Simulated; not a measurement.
**Rb2SnH12N6: field-gradient calculation (part 1 of 2)**

System: Rb2SnH12N6 (21 atoms in the cell).
Method: DFT, PBE, plane waves, PAW, no spin polarisation.

The structure derives from a Materials Project entry. Some settings of this run were made unusual or wrong on purpose. Figures and captions count atoms from 1; the log counts them from 0 in places.

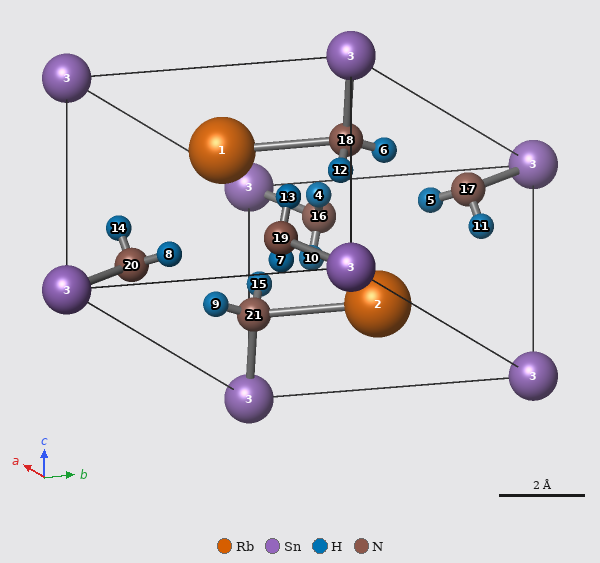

*The input geometry (ball-and-stick view of the cell of the calculation, seen at an oblique angle; atoms are numbered from 1 in the order of the input).*

**Input file**
```yaml
crystal:
  lattice:
    - [6.7929959101, 0.0, 0.0]
    - [-3.3964979551, 5.882907026, 0.0]
    - [0.0, 0.0, 5.717325]
  atoms:
    - { symbol: Rb, position: [0.6666666667, 0.3333333333, 0.794953] }
    - { symbol: Rb, position: [0.3333333333, 0.6666666667, 0.205047] }
    - { symbol: Sn, position: [0.0, 0.0, 0.0] }
    - { symbol: H, position: [0.265369, 0.415137, 0.783089] }
    - { symbol: H, position: [0.149768, 0.734631, 0.783089] }
    - { symbol: H, position: [0.584863, 0.850232, 0.783089] }
    - { symbol: H, position: [0.734631, 0.584863, 0.216911] }
    - { symbol: H, position: [0.850232, 0.265369, 0.216911] }
    - { symbol: H, position: [0.415137, 0.149768, 0.216911] }
    - { symbol: H, position: [0.054635, 0.254996, 0.611076] }
    - { symbol: H, position: [0.200361, 0.945365, 0.611076] }
    - { symbol: H, position: [0.745004, 0.799639, 0.611076] }
    - { symbol: H, position: [0.945365, 0.745004, 0.388924] }
    - { symbol: H, position: [0.799639, 0.054635, 0.388924] }
    - { symbol: H, position: [0.254996, 0.200361, 0.388924] }
    - { symbol: "N", position: [0.092323, 0.305523, 0.782315] }
    - { symbol: "N", position: [0.2132, 0.907677, 0.782315] }
    - { symbol: "N", position: [0.694477, 0.7868, 0.782315] }
    - { symbol: "N", position: [0.907677, 0.694477, 0.217685] }
    - { symbol: "N", position: [0.7868, 0.092323, 0.217685] }
    - { symbol: "N", position: [0.305523, 0.2132, 0.217685] }
kpoints:
  mp_grid: { grid: [5, 5, 5] }
scf:
  occupations: { method: methfessel_paxton, width: 5.0 }
  max_iter: 100
hamiltonian:
  xc: pbe
  pseudopotentials: { kind: paw }
output:
  forces: true
  stress: true
  populations: true
  efg:
    quadrupole_moments_barn: { Rb: 0.1335, Sn: -0.132, H: 0.00285783, "N": 0.02044 }
    contact_densities: true
```

Command:
```bash
dft run input.yaml --threads 1 --pin off --max-ram 2560MiB --backend cpu --events-out ev --progress --plain --runs-dir out
```

**Output**
```
band count auto-derived: 118 (N_el = 74.0; filled up to band 37; 58 by the electrons, moments and atoms)
Rb, Sn: output.efg is read without spin–orbit coupling, which moves field gradients at and beside such atoms by some per cent and up to a factor of two; PAW files take it under magnetization.noncollinear and magnetization.spin_orbit
Engine: dft, x86_64-unknown-linux-gnu
Pseudopotentials: kind: paw
Pseudopotential: Rb, paw, valence charge 9, recommended cutoff 420 eV (normal), Rb.paw
Pseudopotential: Sn, paw, valence charge 14, recommended cutoff 420 eV (normal), Sn.paw
Pseudopotential: H, paw, valence charge 1, recommended cutoff 420 eV (normal), H.paw
Pseudopotential: N, paw, valence charge 5, recommended cutoff 420 eV (normal), N.paw
Functional definition: PBE
  parameter kappa = 0.804
  parameter beta = 0.06672455060314922
  exchange = pbe_x(kappa = kappa, mu = beta*pi^2/3)
  correlation = pbe_c(beta = beta)
Crystal: 21 atoms, lattice volume = 228.479 Å³
Basis set: ecut = 420 eV, 4483 PW (Γ), exchange–correlation on 96×96×80 points (8 copies of the dense FFT grid, shifted against one another)
Bands: 118, of which v1, the nominal top of the filled ones, is band 37 counted from 1 (36 counted from 0)
Symmetry: 6 space group operations
Space group: P-3 (ITA 147), of the structure as read, at distance tolerance 6.1e-5 Å
k-points: 23 of 125
Non-local potential: Rb, projectors of the file, l = 0: 3, l = 1: 2, l = 2: 2
Non-local potential: Sn, projectors of the file, l = 0: 2, l = 1: 2, l = 2: 2, l = 3: 2
Non-local potential: H, projectors of the file, l = 0: 2, l = 1: 1
Non-local potential: N, projectors of the file, l = 0: 2, l = 1: 2, l = 2: 1
PAW form: soft (Blöchl's): semilocal exchange-correlation on the pseudo side does not see the compensation charge
PAW one-centre angular grid: Rb, 110 points (default); XC on 64 Gauss nodes
PAW one-centre angular grid: Sn, 590 points (default); XC on 64 Gauss nodes
PAW one-centre angular grid: H, 110 points (default); XC on 64 Gauss nodes
PAW one-centre angular grid: N, 110 points (default); XC on 64 Gauss nodes
Initial density: superposition of atomic densities (neutral atoms: chi_scale 0, normalization atom), corrected by the library's trained network
Initial wavefunctions: pseudopotential atomic-orbital guess
Functional: x = pbe(κ = 0.804, μ = 0.2195149727645171), c = pbe(β = 0.06672455060314922)
SCF iter   1: F=—  HF=-15052.123450 eV  |F-HF|=—  |Δ(HF+E_count)|=         —  Δρ=9.39e-3  dr2=1.89e-1  ethr=1.77e-3  ⟨swp⟩=8.7  Hψ=17354  notcnv=0
preconditioner: auto → LDOS  [metal: Δε(μ)=0.393 eV  Ē_g=22.466 eV  σ=5.000 eV  W_gap=0.07  n_scr=46 (ndim 8)  ℏωp=19.0 eV  f_vac=0.051  D(μ)=2.25/eV (n_scr^D=8)  β→1.0]
SCF iter   2: F=—  HF=-15052.077224 eV  |F-HF|=—  |Δ(HF+E_count)|=   4.62e-2  S|Δr|=    0.00e0  Δρ=2.79e-3  dr2=2.19e-2  ethr=2.55e-4  ⟨swp⟩=2.9  Hψ=4099  notcnv=0
SCF iter   3: F=—  HF=-15052.076163 eV  |F-HF|=—  |Δ(HF+E_count)|=   1.06e-3  S|Δr|=    0.00e0  Δρ=1.04e-3  dr2=4.51e-3  ethr=2.96e-5  ⟨swp⟩=2.5  Hψ=4172  notcnv=0
SCF iter   4: F=—  HF=-15052.075726 eV  |F-HF|=—  |Δ(HF+E_count)|=   4.37e-4  S|Δr|=    0.00e0  Δρ=3.62e-4  dr2=3.31e-4  ethr=6.09e-6  ⟨swp⟩=2.6  Hψ=3698  notcnv=0
SCF iter   5: F=—  HF=-15052.075842 eV  |F-HF|=—  |Δ(HF+E_count)|=   1.16e-4  S|Δr|=    0.00e0  Δρ=1.25e-4  dr2=6.59e-5  ethr=4.48e-7  ⟨swp⟩=2.1  Hψ=3447  notcnv=0
SCF iter   6: F=—  HF=-15052.075795 eV  |F-HF|=—  |Δ(HF+E_count)|=   4.69e-5  S|Δr|=    0.00e0  Δρ=2.50e-5  dr2=1.77e-6  ethr=8.91e-8  ⟨swp⟩=2.7  Hψ=4182  notcnv=0
SCF iter   7: F=—  HF=-15052.075796 eV  |F-HF|=—  |Δ(HF+E_count)|=   8.46e-7  S|Δr|=    0.00e0  Δρ=6.34e-6  dr2=1.46e-7  ethr=2.39e-9  ⟨swp⟩=2.0  Hψ=4509  notcnv=0
SCF iter   8: F=-15052.075796 eV  HF=-15052.075796 eV  |F-HF|=5.81e-9  |Δ(HF+E_count)|=   5.95e-8  S|Δr|=    0.00e0  Δρ=1.61e-6  dr2=5.95e-9  ethr=1.35e-10  ⟨swp⟩=11.3  Hψ=12302  notcnv=0
SCF 1 converged in 8 iterations: F = -15052.075796 eV  dr2 = 5.95e-9
  greatest PAW one-centre occupation: 0.994 electrons in one spin orbital (limit 2), on the Sn atom at site 2 (counted from 0), in its partial waves of l = 2
SCF converged after 8 iterations
Stability not checked: this state was not tested for a lower state beside it, because cold or Methfessel-Paxton smearing, or corrected tetrahedra, fill the levels in a way that the test cannot read (fill_not_monotonic; see scf.lower_state_search)
Free energy (F): -15052.075796 eV
Harris-Foulkes:  -15052.075796 eV  (|F-HF|=5.81e-9)
Internal energy: -15066.212655 eV  (E = F + TS)
E sigma→0 (E₀):  -15055.610011 eV
Entropy (-TS):   14.136859 eV (673.184 meV/atom)
Fermi energy:    5.538048 eV
Step filling:    the computed levels leave a gap of 2.5228 eV = 0.5 smearing widths at the electron count; against every level under it full and every level over it empty, smearing changes F+E_penalty+E_count by +7350.552 meV and its σ→0 estimate by +3816.337 meV
--- Per-component energies (eV) ---
  E_band       = -500.494007
  E_kinetic    = 1522.554261
  E_local      = -4774.791612  (includes V_loc(G=0)·N_el)
  E_nonlocal   = 613.068776
  E_hartree    = 1834.610524
  E_xc         = -1111.744487
  E_vxc        = -966.800862  (∫ρ·V_xc dr)
  E_paw        = -10150.362696  (= ΣΔE_a)
  E_vpaw       = -563.728785  (= ΣTr[D̂ρ^β])
  E_aug_tail   = -0.015338  (compensation charges beyond the density's cutoff)
  E_ewald      = -2999.532085
  E_smearing   = 14.136859  (= −TS)
  E_closure    = 0.000000  (closes the sum)
  Σ components = -15052.075796   (vs F -15052.075796, Δ=0.00e0)
--- Forces (eV/Å), atoms counted from 1 ---
  atom   1  Rb     0.00000000     0.00000000     0.06340300
  atom   2  Rb    -0.00000000     0.00000000    -0.06340300
  atom   3  Sn     0.00000000     0.00000000     0.00000000
  atom   4  H     -0.22751429    -0.18326352    -0.11358241
  atom   5  H     -0.04495372     0.28866492    -0.11358241
  atom   6  H      0.27246801    -0.10540140    -0.11358241
  atom   7  H      0.22751429     0.18326352     0.11358241
  atom   8  H      0.04495372    -0.28866492     0.11358241
  atom   9  H     -0.27246801     0.10540140     0.11358241
  atom  10  H     -0.02460960     0.14536558     0.18881602
  atom  11  H      0.13819509    -0.05137025     0.18881602
  atom  12  H     -0.11358549    -0.09399533     0.18881602
  atom  13  H      0.02460960    -0.14536558    -0.18881602
  atom  14  H     -0.13819509     0.05137025    -0.18881602
  atom  15  H      0.11358549     0.09399533    -0.18881602
  atom  16  N      0.14324069     0.09981404     0.05227829
  atom  17  N      0.01482115    -0.17395710     0.05227829
  atom  18  N     -0.15806184     0.07414306     0.05227829
  atom  19  N     -0.14324069    -0.09981404    -0.05227829
  atom  20  N     -0.01482115     0.17395710    -0.05227829
  atom  21  N      0.15806184    -0.07414306    -0.05227829
  max |Σ_I F_I| component: 1.39e-16 eV/Å
--- Stress (GPa, compression-positive) ---
       -1.287964       0.000000       0.000000
       -0.000000      -1.287964       0.000000
        0.000000       0.000000       0.598876
  P = ⅓ Tr σ = -0.6590 GPa (-6.590 kbar)
```

The run behind this (21 atoms in its input) needed 45 s on one thread of Intel Xeon Platinum 8259CL (Skylake/Cascade Lake). The host was shared, so the time is rough. The program was a development build.
